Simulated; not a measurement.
# TlBiTe2: a jump into a vacancy on the Bi sites, part 2 of 3

Aim: for TlBiTe2, estimate the barrier for vacancy migration on the Bi sites.

DFT PBE, scalar-relativistic, plane waves, PAW.

## 4. The atom set half-way, relaxed in that symmetry

The COD entry's cell or inner coordinates are ideal or old and differ from later refinements, so a difference from it is no clean test against experiment.

input.yaml reads:

```yaml
crystal:
  lattice:
    - [4.5840574806, -7.9398204613, 0.0]
    - [-4.5840574806, -7.9398204613, 0.0]
    - [0.0, -5.2932136409, -7.9843782878]
  atoms:
    - { symbol: Tl, position: [0.5, 0.5, 0.0] }
    - { symbol: Tl, position: [0.0, 0.5, 0.0] }
    - { symbol: Tl, position: [0.5, 0.0, 0.0] }
    - { symbol: Tl, position: [0.0, 0.0, 0.0] }
    - { symbol: Bi, position: [0.25, 0.0, 0.5] }
    - { symbol: Bi, position: [0.0, 0.5, 0.5] }
    - { symbol: Bi, position: [0.5, 0.5, 0.5] }
    - { symbol: Te, position: [0.2593452307, 0.2593452307, 0.7219643079] }
    - { symbol: Te, position: [0.7593452307, 0.2593452307, 0.7219643079] }
    - { symbol: Te, position: [0.2593452307, 0.7593452307, 0.7219643079] }
    - { symbol: Te, position: [0.7593452307, 0.7593452307, 0.7219643079] }
    - { symbol: Te, position: [0.7406547693, 0.7406547693, 0.2780356921] }
    - { symbol: Te, position: [0.2406547693, 0.7406547693, 0.2780356921] }
    - { symbol: Te, position: [0.7406547693, 0.2406547693, 0.2780356921] }
    - { symbol: Te, position: [0.2406547693, 0.2406547693, 0.2780356921] }
basis:
  ecutwfc: 420
kpoints:
  mp_grid: { grid: [3, 3, 4] }
hamiltonian:
  xc: pbe
scf:
  occupations: { method: gaussian, width: 0.05 }
output:
  forces: true
  stress: true
  eigenvalues: true
  write_density: true
  write_potential: true
  elf: true
  volumetric_format: npy
relax:
  adjacent_minimum: "off"
  f_tol: 0.02
  max_steps: 60
  escape_saddle: false
```

Command:

```
$ dft run input.yaml --threads 4 --pin off --max-ram 9216MiB --backend cpu --events-out ev --progress --plain --runs-dir out
```

The program printed:

```text
Warning: crystal.symmetry: narrowed to the stabiliser of the k-point mesh — unitary ops 4 → 2; excluded 2 operations that carry a point of the 3×3×4 mesh (shift [0, 0, 0]) off the mesh (the run samples exactly the mesh kpoints.mp_grid names, as under crystal.symmetry.detect: false, and its converged state has the mesh's symmetry, not the crystal's; ε∞, the Born charges and the force constants of a linear response (`dielectric:` by the response, `phonons.method: dfpt`) are averaged over those of the crystal's operations that the state keeps within a tolerance, where `mesh_tensors`, `unaveraged_element` or `gamma_mean_max_change_ev_ang2` stands beside them; a row that `dielectric.field_direction` solves alone is averaged likewise, with nothing beside; a Γ-centred mesh of equal divisions is mapped onto itself by every operation and keeps the whole group, as does a half-shifted one under kpoints.further_shifts: images)
Warning: output.stress: scf.convergence.dr2_threshold = 1e-7 eV (the SCF's general default) is looser than the 1.5e-9 eV advised for a printed stress (1e-10 eV for each atom of the cell: 15). What an SCF threshold leaves in a stress goes as its square root, and in the free energy as the threshold itself, and one threshold admits the most on a small cell: of the crystals measured, under no hybrid functional and no lock of the moments, on runs that ended without the residual-converged pass, on stresses that held no estimate of that error, the worst erred by over 100 MPa in a component at 1e-7 eV an atom and by under 5 at 1e-10. Every solve of this run answers to scf.convergence.dr2_threshold, and the tensor of one is reported: a single SCF on the reported geometry and on this run's grids (its basis.xc_grid and basis.ecutrho_ratio typed), with scf.convergence.dr2_threshold at 1.5e-9 eV or tighter, prints it and tightens no other solve. Else set scf.convergence.dr2_threshold to 1.5e-9 eV or tighter. The threshold is an SCF's pass mark: one that does not reach it within its budget of iterations ends unconverged, or closes short of it on a stop that the run arms, and scf.convergence.dr2_threshold's page says what that costs each kind of run
Warning: RAYON_NUM_THREADS=4 ignored (pool sized by the plan → 4); use --threads N
Engine: dft, aarch64-unknown-linux-gnu
Pseudopotentials: kind: paw
Pseudopotential: Tl, paw, valence charge 13, recommended cutoff 420 eV (normal), Tl.paw
Pseudopotential: Bi, paw, valence charge 15, recommended cutoff 420 eV (normal), Bi.paw
Pseudopotential: Te, paw, valence charge 16, recommended cutoff 420 eV (normal), Te.paw
Functional definition: PBE
  parameter kappa = 0.804
  parameter beta = 0.06672455060314922
  exchange = pbe_x(kappa = kappa, mu = beta*pi^2/3)
  correlation = pbe_c(beta = beta)
Crystal: 15 atoms, lattice volume = 581.208 Å³
Basis set: ecut = 420 eV, 11307 PW (Γ), exchange–correlation on 128×128×144 points (8 copies of the dense FFT grid, shifted against one another)
Bands: 135, of which v1, the nominal top of the filled ones, is band 113 counted from 1 (112 counted from 0)
Symmetry: 2 space group operations
k-points: 19 of 36
Non-local potential: Tl, projectors of the file, l = 0: 2, l = 1: 2, l = 2: 2, l = 3: 1
Non-local potential: Bi, projectors of the file, l = 0: 2, l = 1: 2, l = 2: 2, l = 3: 2
Non-local potential: Te, projectors of the file, l = 0: 2, l = 1: 2, l = 2: 2, l = 3: 2
PAW form: soft (Blöchl's): semilocal exchange-correlation on the pseudo side does not see the compensation charge
PAW one-centre angular grid: Tl, 590 points (default); XC on 64 Gauss nodes
PAW one-centre angular grid: Bi, 590 points (default); XC on 64 Gauss nodes
PAW one-centre angular grid: Te, 590 points (default); XC on 64 Gauss nodes
Initial density: superposition of atomic densities (neutral atoms: chi_scale 0, normalization atom), corrected by the library's trained network
Initial wavefunctions: pseudopotential atomic-orbital guess
Functional: x = pbe(κ = 0.804, μ = 0.2195149727645171), c = pbe(β = 0.06672455060314922)
SCF iter   1: F=—  HF=-138800.027318 eV  |F-HF|=—  |Δ(HF+E_count)|=         —  Δρ=2.78e-3  dr2=1.94e-1  ethr=1.77e-3  ⟨swp⟩=6.6  Hψ=10744  notcnv=0  defer=85
preconditioner: auto → LDOS  [metal: Δε(μ)=0.009 eV  Ē_g=9.984 eV  σ=0.050 eV  W_gap=0.10  n_scr=118 (ndim 8)  ℏωp=16.5 eV  f_vac=0.059  D(μ)=10.84/eV (n_scr^D=58)  β→1.0]
SCF iter   2: F=—  HF=-138800.000423 eV  |F-HF|=—  |Δ(HF+E_count)|=   2.69e-2  Δρ=1.41e-3  dr2=3.11e-2  ethr=8.61e-5  ⟨swp⟩=3.0  Hψ=5408  notcnv=0  defer=255
SCF iter   3: F=—  HF=-138799.994051 eV  |F-HF|=—  |Δ(HF+E_count)|=   6.37e-3  Δρ=5.55e-4  dr2=5.07e-3  ethr=1.38e-5  ⟨swp⟩=2.0  Hψ=4581  notcnv=0  defer=255
SCF iter   4: F=—  HF=-138799.993339 eV  |F-HF|=—  |Δ(HF+E_count)|=   7.13e-4  Δρ=1.41e-4  dr2=3.63e-4  ethr=2.26e-6  ⟨swp⟩=2.0  Hψ=4443  notcnv=0  defer=255
SCF iter   5: F=—  HF=-138799.993331 eV  |F-HF|=—  |Δ(HF+E_count)|=   7.10e-6  Δρ=6.17e-5  dr2=7.05e-5  ethr=1.61e-7  ⟨swp⟩=2.0  Hψ=4503  notcnv=0  defer=255
SCF iter   6: F=—  HF=-138799.993329 eV  |F-HF|=—  |Δ(HF+E_count)|=   2.71e-6  Δρ=2.72e-5  dr2=1.13e-5  ethr=3.13e-8  ⟨swp⟩=2.0  Hψ=4443  notcnv=0  defer=255
SCF iter   7: F=-138799.993326 eV  HF=-138799.993328 eV  |F-HF|=1.38e-6  |Δ(HF+E_count)|=   9.74e-7  Δρ=1.11e-5  dr2=1.92e-6  ethr=4.44e-9  ⟨swp⟩=18.9  Hψ=26401  notcnv=0
SCF 1 converged in 7 iterations: F = -138799.993326 eV  dr2 = 1.92e-6
relax step   1: F+E_penalty+E_count = -138799.99332641 eV  Δ(F+E_penalty+E_count) = +0.000e0 eV  max|allowed force component| = 1.094e1 eV/Å  Δτ_max = 0.0000 Å  (7 SCF iters, dr2 threshold 1.00e-5 eV, accepted)
[... from here on, the SCF cycles and remarks between the steps are left out ...]
relax step   2: F+E_penalty+E_count = -138803.81749326 eV  Δ(F+E_penalty+E_count) = -3.824e0 eV  max|allowed force component| = 5.285e0 eV/Å  Δτ_max = 0.1954 Å  (5 SCF iters, dr2 threshold 1.00e-4 eV, accepted)
relax step   3: F+E_penalty+E_count = -138805.88181550 eV  Δ(F+E_penalty+E_count) = -2.064e0 eV  max|allowed force component| = 2.422e0 eV/Å  Δτ_max = 0.1952 Å  (5 SCF iters, dr2 threshold 1.00e-4 eV, accepted)
relax step   4: F+E_penalty+E_count = -138806.94647708 eV  Δ(F+E_penalty+E_count) = -1.065e0 eV  max|allowed force component| = 9.004e-1 eV/Å  Δτ_max = 0.1931 Å  (6 SCF iters, dr2 threshold 1.00e-4 eV, accepted)
relax step   5: F+E_penalty+E_count = -138807.42421207 eV  Δ(F+E_penalty+E_count) = -4.777e-1 eV  max|allowed force component| = 2.386e-1 eV/Å  Δτ_max = 0.1877 Å  (6 SCF iters, dr2 threshold 1.00e-4 eV, accepted)
relax step   6: F+E_penalty+E_count = -138807.69533391 eV  Δ(F+E_penalty+E_count) = -2.711e-1 eV  max|allowed force component| = 2.093e-1 eV/Å  Δτ_max = 0.1972 Å  (8 SCF iters, dr2 threshold 4.00e-6 eV, accepted)
relax step   7: F+E_penalty+E_count = -138807.83484282 eV  Δ(F+E_penalty+E_count) = -1.395e-1 eV  max|allowed force component| = 1.278e-1 eV/Å  Δτ_max = 0.2000 Å  (7 SCF iters, dr2 threshold 3.08e-6 eV, accepted)
relax step   8: F+E_penalty+E_count = -138807.92110490 eV  Δ(F+E_penalty+E_count) = -8.626e-2 eV  max|allowed force component| = 1.561e-1 eV/Å  Δτ_max = 0.1962 Å  (6 SCF iters, dr2 threshold 6.09e-6 eV, accepted)
relax step   9: F+E_penalty+E_count = -138807.99522981 eV  Δ(F+E_penalty+E_count) = -7.412e-2 eV  max|allowed force component| = 1.533e-1 eV/Å  Δτ_max = 0.1953 Å  (6 SCF iters, dr2 threshold 9.09e-6 eV, accepted)
relax step  10: F+E_penalty+E_count = -138807.96010727 eV  Δ(F+E_penalty+E_count) = +3.512e-2 eV  max|allowed force component| = 3.407e-1 eV/Å  Δτ_max = 0.1782 Å  (6 SCF iters, dr2 threshold 2.26e-5 eV, rejected (line search))
relax step  11: F+E_penalty+E_count = -138808.02367308 eV  Δ(F+E_penalty+E_count) = -2.844e-2 eV  max|allowed force component| = 7.861e-2 eV/Å  Δτ_max = 0.0848 Å  (8 SCF iters, accepted)
relax step  12: F+E_penalty+E_count = -138808.02857228 eV  Δ(F+E_penalty+E_count) = -4.899e-3 eV  max|allowed force component| = 5.107e-2 eV/Å  Δτ_max = 0.0586 Å  (5 SCF iters, dr2 threshold 1.63e-6 eV, accepted)
relax step  13: F+E_penalty+E_count = -138808.02766295 eV  Δ(F+E_penalty+E_count) = +9.093e-4 eV  max|allowed force component| = 4.970e-2 eV/Å  Δτ_max = 0.0409 Å  (6 SCF iters, dr2 threshold 6.86e-7 eV, rejected (line search))
relax step  14: F+E_penalty+E_count = -138808.03032956 eV  Δ(F+E_penalty+E_count) = -1.757e-3 eV  max|allowed force component| = 1.496e-2 eV/Å  Δτ_max = 0.0205 Å  (7 SCF iters, accepted)
SCF converged after 7 iterations
Free energy (F): -138808.030330 eV
Harris-Foulkes:  -138808.030330 eV  (|F-HF|=3.20e-10)
Internal energy: -138808.024218 eV  (E = F + TS)
E sigma→0 (E₀):  -138808.027274 eV
Entropy (-TS):   -0.006112 eV (-0.407 meV/atom)
Fermi energy:    6.812298 eV
--- Per-component energies (eV) ---
  E_band       = -2853.162641
  E_kinetic    = 3668.205189
  E_local      = -21136.566765  (includes V_loc(G=0)·N_el)
  E_nonlocal   = 471.527142
  E_hartree    = 10477.816731
  E_xc         = -2363.711246
  E_vxc        = -1823.100906  (∫ρ·V_xc dr)
  E_paw        = -109943.823585  (= ΣΔE_a)
  E_vpaw       = -4988.856489  (= ΣTr[D̂ρ^β])
  E_aug_tail   = -0.002702  (compensation charges beyond the density's cutoff)
  E_ewald      = -19981.468981
  E_smearing   = -0.006112  (= −TS)
  E_closure    = 0.000000  (closes the sum)
  Σ components = -138808.030330   (vs F -138808.030330, Δ=0.00e0)
--- Forces (eV/Å), atoms counted from 1 ---
  atom   1  Tl    -0.00057008    -0.00387408     0.00095475
  atom   2  Tl     0.00057008     0.00387408    -0.00095475
  atom   3  Tl     0.00085267    -0.00040887    -0.00220163
  atom   4  Tl    -0.00085267     0.00040887     0.00220163
  atom   5  Bi     0.00000000     0.00000000     0.00000000
  atom   6  Bi    -0.01496096     0.00689411    -0.00489802
  atom   7  Bi     0.01496096    -0.00689411     0.00489802
  atom   8  Te     0.00101919     0.00552124    -0.00003733
  atom   9  Te    -0.00071233    -0.00321230     0.00107170
  atom  10  Te    -0.00104060     0.00016294    -0.00520114
  atom  11  Te    -0.00418004     0.00196476    -0.00010784
  atom  12  Te     0.00071233     0.00321230    -0.00107170
  atom  13  Te    -0.00101919    -0.00552124     0.00003733
  atom  14  Te     0.00418004    -0.00196476     0.00010784
  atom  15  Te     0.00104060    -0.00016294     0.00520114
  max |Σ_I F_I| component: 8.67e-19 eV/Å
--- Stress (GPa, compression-positive) ---
       -1.293532      -0.365761      -0.315935
       -0.365761      -0.713149      -0.114575
       -0.315935      -0.114575      -1.129785
  P = ⅓ Tr σ = -1.0455 GPa (-10.455 kbar)
--- Band table (eV; the first three rows and the last of 19) ---
  k-point 0: bands = ["-29.6227", "-29.6046", "-29.5981", "-29.5936", "-29.5489", "-29.5441", "-29.4874", "-29.4874", "-29.4820", "-29.4820", "-29.4619", "-29.4615", "-29.4567", "-29.4566", "-29.4560", "-29.4549", "-29.4291", "-29.4290", "-29.4257", "-29.4256", "-29.4228", "-29.4227", "-29.4200", "-29.4197", "-29.4092", "-29.4091", "-29.3938", "-29.3938", "-29.3763", "-29.3763", "-29.3562", "-29.3562", "-29.3545", "-29.3545", "-29.3345", "-29.3344", "-29.3258", "-29.3258", "-29.3237", "-29.3235", "-16.3095", "-16.3050", "-16.2697", "-16.2643", "-16.2611", "-16.2477", "-16.2463", "-16.2432", "-16.2410", "-16.2396", "-16.2392", "-16.2362", "-16.2360", "-16.2343", "-16.2338", "-5.4696", "-4.6945", "-4.5218", "-4.3915", "-4.3024", "-4.2313", "-4.1928", "-4.1910", "-4.1771", "-4.1771", "-4.1714", "-4.1637", "-4.1609", "-4.1570", "-4.1448", "-4.1398", "-4.1372", "-4.1249", "-4.1164", "-4.1110", "-4.0800", "-4.0500", "-4.0370", "-3.5492", "-3.5434", "-3.3781", "-3.3459", "-3.1634", "-3.1328", "-2.5352", "-2.1584", "0.8272", "1.4039", "1.4316", "1.4695", "3.0810", "3.1623", "3.2106", "3.9097", "3.9141", "4.2556", "4.5444", "4.5600", "4.6500", "4.9528", "5.1192", "5.1840", "5.5801", "5.6623", "5.8431", "5.9071", "5.9325", "6.0107", "6.1095", "6.1959", "6.4186", "6.5082", "6.5313", "6.6740", "7.4843", "7.8785", "8.0371", "8.0573", "8.2583", "8.4508", "8.4543", "9.0490", "9.9199", "10.0496", "10.1903", "10.2440", "10.6094", "10.6862", "10.7023", "10.9965", "11.2643", "11.2802", "11.5235", "11.7667", "11.7943"]
[... 3 lines left out ...]
--- Relaxed structure (14 steps of the walk, 12 accepted, 0 SCFs on fresh bases) ---
  F+E_penalty+E_count = -138808.03032956 eV   max|allowed force component| = 1.496e-2 eV/Å
  atoms:
    - { symbol: Tl, position: [0.48717108378386137, 0.5642332014199727, 0.048595961987247596] }
    - { symbol: Tl, position: [0.012828916216138686, 0.4357667985800273, -0.04859596198724759] }
    - { symbol: Tl, position: [0.5051097668575016, 0.03037466433066886, -0.01437300658551719] }
    - { symbol: Tl, position: [-0.005109766857501608, -0.030374664330668905, 0.014373006585517191] }
    - { symbol: Bi, position: [0.25, -5.551115123125783e-17, 0.5] }
    - { symbol: Bi, position: [-0.025619936422448947, 0.5238842697750781, 0.5084439050099655] }
    - { symbol: Bi, position: [0.525619936422449, 0.4761157302249218, 0.4915560949900346] }
    - { symbol: Te, position: [0.2719786361218017, 0.21849860679533004, 0.6790302880499703] }
    - { symbol: Te, position: [0.8348014603802745, 0.21784479232753753, 0.6696508171388214] }
    - { symbol: Te, position: [0.2636558033708598, 0.6562098005451144, 0.8136616791965908] }
    - { symbol: Te, position: [0.7603232486028924, 0.7383383984228012, 0.7510125337871223] }
    - { symbol: Te, position: [0.665198539619726, 0.7821552076724622, 0.3303491828611787] }
    - { symbol: Te, position: [0.22802136387819844, 0.78150139320467, 0.32096971195002943] }
    - { symbol: Te, position: [0.7396767513971078, 0.26166160157719864, 0.24898746621287787] }
    - { symbol: Te, position: [0.23634419662914014, 0.3437901994548855, 0.18633832080340915] }
```

It took 8.5 min on 4 threads of Arm Neoverse V1, shared host; peak memory 2.6 GiB.

The steps of the relaxation:

| step | energy from step 1 (eV/cell) | largest force component (eV/Å) |
| --- | --- | --- |
| 1 | 0.0000 | 10.9393 |
| 2 | -3.8242 | 5.2852 |
| 3 | -5.8885 | 2.4224 |
| 4 | -6.9532 | 0.9004 |
| 5 | -7.4309 | 0.2386 |
| 6 | -7.7020 | 0.2093 |
| 7 | -7.8415 | 0.1278 |
| 8 | -7.9278 | 0.1561 |
| 9 | -8.0019 | 0.1533 |
| 10 | -7.9668 | 0.3407 |
| 11 | -8.0303 | 0.0786 |
| 12 | -8.0352 | 0.0511 |
| 13 | -8.0343 | 0.0497 |
| 14 | -8.0370 | 0.0150 |

Step 1 is the start. Steps 10, 13 were tried and not accepted.

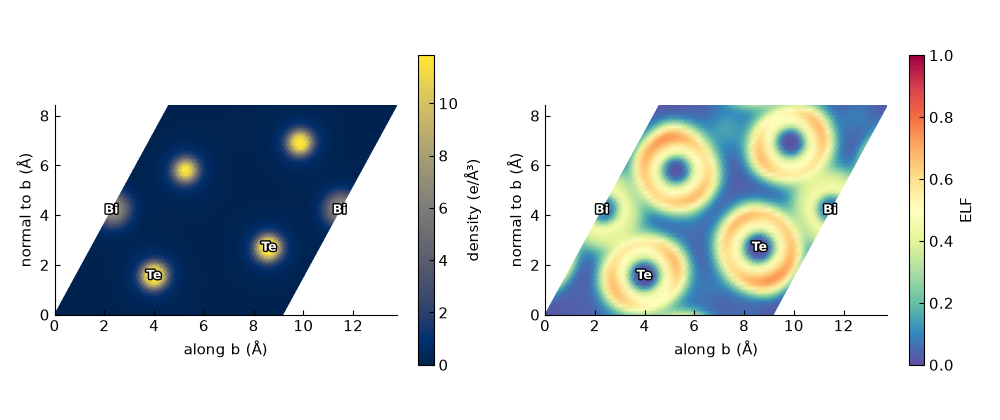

Density (left) and ELF (right) in a lattice plane of the grid's cell (edges 9.17 and 9.58 Å, at 0.236 of the third edge), which holds Bi and Te. Only atoms in the plane are labelled; the density scale stops at 11.84 e/Å³. Both are smooth fields of the valence electrons: close to the nuclei they are not physical.

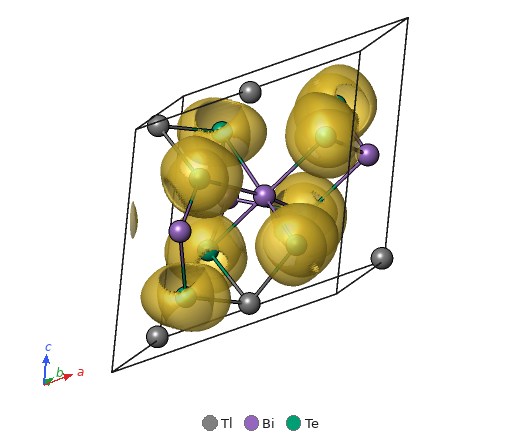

Surface of ELF = 0.61, drawn in one cell.

The highest ELF values outside the cores: 0.78 beside Te, off the lines to its neighbours, 1.4 Å from Te; 0.67 on the Te–Bi line, 1.3 Å from Te.

## 5. Relaxing the state after the jump

input.yaml, as its differences from that of step 4:

```diff
@@ -10,3 +10,3 @@
     - { symbol: Tl, position: [0.0, 0.0, 0.0] }
-    - { symbol: Bi, position: [0.25, 0.0, 0.5] }
+    - { symbol: Bi, position: [0.0, 0.0, 0.5] }
     - { symbol: Bi, position: [0.0, 0.5, 0.5] }
@@ -33,6 +33,2 @@
   eigenvalues: true
-  write_density: true
-  write_potential: true
-  elf: true
-  volumetric_format: npy
 relax:
@@ -40,3 +36,2 @@
   f_tol: 0.02
-  max_steps: 60
-  escape_saddle: false
+  max_steps: 50
```

Command:

```
$ dft run input.yaml --threads 4 --pin off --max-ram 9216MiB --backend cpu --events-out ev --progress --plain --runs-dir out
```

The program printed (excerpt; [...] marks lines left out):

```text
Warning: crystal.symmetry: narrowed to the stabiliser of the k-point mesh — unitary ops 12 → 4; excluded 8 operations that carry a point of the 3×3×4 mesh (shift [0, 0, 0]) off the mesh (the run samples exactly the mesh kpoints.mp_grid names, as under crystal.symmetry.detect: false, and [...]
Warning: output.stress: scf.convergence.dr2_threshold = 1e-7 eV (the SCF's general default) is looser than the 1.5e-9 eV advised for a printed stress (1e-10 eV for each atom of the cell: 15). What an SCF threshold leaves in a stress goes as its square root, and in the free energy as the [...]
Warning: RAYON_NUM_THREADS=4 ignored (pool sized by the plan → 4); use --threads N
[...]
[... 1 set-up line as earlier in the session ...]
[...]
    - { symbol: Bi, position: [5.551115123125783e-17, 0.5000000000000001, 0.5] }
    - { symbol: Bi, position: [0.5000000000000001, 0.5000000000000001, 0.5] }
    - { symbol: Te, position: [0.24202549542479593, 0.2715549469252113, 0.7444353230985021] }
    - { symbol: Te, position: [0.7587436724777679, 0.25874367247776775, 0.7240117346600367] }
    - { symbol: Te, position: [0.2423585786709797, 0.7423585786709797, 0.7439667055232293] }
    - { symbol: Te, position: [0.7715549469252114, 0.742025495424796, 0.7444353230985021] }
    - { symbol: Te, position: [0.7579745045752041, 0.7284450530747887, 0.2555646769014978] }
    - { symbol: Te, position: [0.24125632752223225, 0.7412563275222323, 0.2759882653399634] }
    - { symbol: Te, position: [0.7576414213290202, 0.25764142132902024, 0.25603329447677065] }
    - { symbol: Te, position: [0.2284450530747888, 0.2579745045752041, 0.2555646769014978] }
```

Run time: 97 s. Hardware: 4 threads of Arm Neoverse V1, shared host; peak memory 2.3 GiB.

Relaxation path:

```
step  energy from step 1 (eV/cell)  largest force component (eV/Å)
   1                        0.0000                          0.2291
   2                       -0.1144                          0.1153
   3                       -0.1643                          0.0905
   4                       -0.1830                          0.0051
   5                       -0.1830                          0.0051
```

Step 1 is the start.

[end of part 2 of 3]
